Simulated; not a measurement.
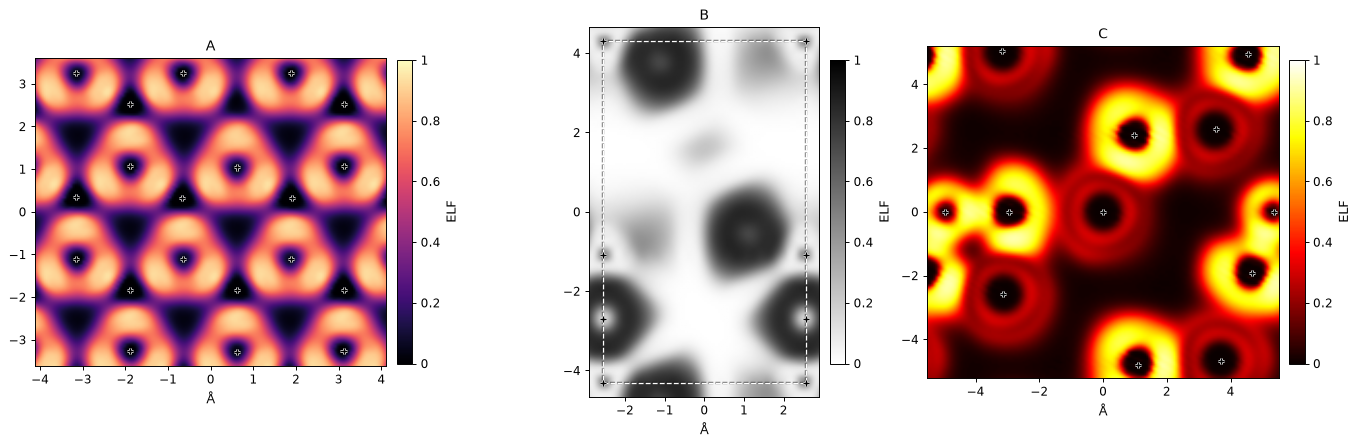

The electron localisation function of 3 systems, each on a plane through atoms (crosses mark nuclei in the plane).

These are results of DFT PBE, scalar-relativistic, plane waves, PAW, not measurements.

System 1: In16P16C (cell with a defect), the (11̄0) plane of the calculation cell. 

```yaml
crystal:
  lattice:
    - [-5.95979, 5.95979, 5.95979]
    - [5.95979, -5.95979, 5.95979]
    - [5.95979, 5.95979, -5.95979]
  atoms:
    - { symbol: In, position: [0.50000, 0.50000, 0.98114] }
    - { symbol: In, position: [0.50000, 0.76556, 0.76556] }
    - { symbol: In, position: [0.50000, 0.98114, 0.50000] }
    - { symbol: In, position: [0.75000, 0.25000, 0.00000] }
    - { symbol: In, position: [0.50000, 0.23444, 0.23444] }
    - { symbol: In, position: [0.76556, 0.50000, 0.76556] }
    - { symbol: In, position: [0.76556, 0.76556, 0.50000] }
    - { symbol: In, position: [0.01886, 0.01886, 0.01886] }
    - { symbol: In, position: [0.75000, 0.00000, 0.25000] }
    - { symbol: In, position: [0.00000, 0.25000, 0.75000] }
    - { symbol: In, position: [0.98114, 0.50000, 0.50000] }
    - { symbol: In, position: [0.25000, 0.75000, 0.00000] }
    - { symbol: In, position: [0.00000, 0.75000, 0.25000] }
    - { symbol: In, position: [0.25000, 0.00000, 0.75000] }
    - { symbol: In, position: [0.23444, 0.23444, 0.50000] }
    - { symbol: In, position: [0.23444, 0.50000, 0.23444] }
    - { symbol: P, position: [0.25139, 0.50000, 0.99263] }
    - { symbol: P, position: [0.24124, 0.74861, 0.74861] }
    - { symbol: P, position: [0.25139, 0.99263, 0.50000] }
    - { symbol: P, position: [0.50000, 0.25139, 0.99263] }
    - { symbol: P, position: [0.30418, 0.30418, 0.30418] }
    - { symbol: P, position: [0.50000, 0.50000, 0.69582] }
    - { symbol: P, position: [0.50000, 0.69582, 0.50000] }
    - { symbol: P, position: [0.75876, 0.00737, 0.00737] }
    - { symbol: P, position: [0.50000, 0.99263, 0.25139] }
    - { symbol: P, position: [0.74861, 0.24124, 0.74861] }
    - { symbol: P, position: [0.69582, 0.50000, 0.50000] }
    - { symbol: P, position: [0.00737, 0.75876, 0.00737] }
    - { symbol: P, position: [0.74861, 0.74861, 0.24124] }
    - { symbol: P, position: [0.00737, 0.00737, 0.75876] }
    - { symbol: P, position: [0.99263, 0.25139, 0.50000] }
    - { symbol: P, position: [0.99263, 0.50000, 0.25139] }
    - { symbol: C, position: [0.50000, 0.50000, 0.50000] }
```

System 2: SiO2, the (100) plane of the conventional cell. Space group P6₃22; a cell that goes back to a database of computed crystals (as listed there, or changed since), not necessarily the ambient phase.

```
Si O
1.0
     5.09930    0.00000    0.00000
    -2.54965    4.41613    0.00000
     0.00000    0.00000    8.62857
Si O
4 8
Direct
  0.66667 0.33333 0.93720
  0.66667 0.33333 0.56280
  0.33333 0.66667 0.06280
  0.33333 0.66667 0.43720
  0.00000 0.41738 0.00000
  0.41738 0.41738 0.50000
  0.58262 0.00000 0.50000
  0.58262 0.58262 0.00000
  0.00000 0.58262 0.50000
  0.66667 0.33333 0.75000
  0.33333 0.66667 0.25000
  0.41738 0.00000 0.00000
```

System 3: B19N18 (cell with a defect), the (001) plane of the calculation cell. Spin-polarised.

```cif
data_structure
_symmetry_space_group_name_H-M 'P 1'
_symmetry_Int_Tables_number 1
_cell_length_a 7.5365
_cell_length_b 7.5365
_cell_length_c 8.3432
_cell_angle_alpha 90.000
_cell_angle_beta 90.000
_cell_angle_gamma 120.000
_cell_volume 410.40
loop_
_atom_site_label
_atom_site_type_symbol
_atom_site_fract_x
_atom_site_fract_y
_atom_site_fract_z
_atom_site_occupancy
B1 B 0.44602 0.56775 0.71985 1
B2 B 0.11284 0.56800 0.71962 1
B3 B 0.77942 0.56800 0.71953 1
B4 B 0.44557 0.23430 0.71810 1
B5 B 0.11300 0.23431 0.71805 1
B6 B 0.77935 0.23442 0.72112 1
B7 B 0.44587 0.90113 0.71938 1
B8 B 0.11295 0.90163 0.71983 1
B9 B 0.77956 0.90114 0.71926 1
B10 B 0.54761 0.43473 0.28072 1
B11 B 0.21466 0.43479 0.28092 1
B12 B 0.88115 0.43478 0.28663 1
B13 B 0.54863 0.10411 0.27791 1
B14 B 0.21927 0.11118 0.23849 1
B15 B 0.88295 0.10413 0.27807 1
B16 B 0.54784 0.76819 0.27711 1
B17 B 0.21697 0.76417 0.27937 1
B18 B 0.87466 0.76411 0.27927 1
N1 N 0.43738 0.54724 0.27769 1
N2 N 0.10351 0.54582 0.28762 1
N3 N 0.76978 0.54577 0.28752 1
N4 N 0.44013 0.21556 0.27279 1
N5 N 0.10292 0.21562 0.27325 1
N6 N 0.77040 0.21334 0.28423 1
N7 N 0.43690 0.87993 0.27569 1
N8 N 0.10108 0.87467 0.26219 1
N9 N 0.77056 0.87996 0.27563 1
N10 N 0.55717 0.45673 0.71962 1
N11 N 0.22385 0.45675 0.71962 1
N12 N 0.89050 0.45672 0.72074 1
N13 N 0.55711 0.12337 0.72022 1
N14 N 0.22400 0.12374 0.71347 1
N15 N 0.89054 0.12338 0.72012 1
N16 N 0.55718 0.79008 0.71999 1
N17 N 0.22395 0.78997 0.71672 1
N18 N 0.89030 0.78997 0.71641 1
B19 B 0.13023 0.93523 0.07645 1
```

Which map belongs to which system?

Answer. Panel A is system 3, B19N18: the plane holds B and N. B–N (1.43 Å): the ELF peaks at about 0.95 between the atoms: a polar covalent bond. Panel B is system 2, SiO2: the plane holds Si and O. Si–O (1.62 Å): the ELF peaks at about 0.85 between the atoms, as expected for a short, strongly polar bond. Panel C is system 1, In16P16C: the plane holds In, P and C. P–C (2.02 Å): the ELF peaks at about 0.90 between the atoms.

Wall-clock times: PBE single point (12 atoms), 55 s on 2 threads; PBE relaxation (2 runs, 33 to 37 atoms), 2.5 to 5.2 min each on 4 threads. They ran on various Arm Neoverse and Intel Xeon processors. Launch command of the longest: `dft run input.yaml --threads 4 --pin off --max-ram 10240MiB --backend cpu --events-out ev --progress --plain --runs-dir out`. The times give a sense of scale, and aren't a controlled comparison. The hosts were shared with other jobs. The program was a development build.
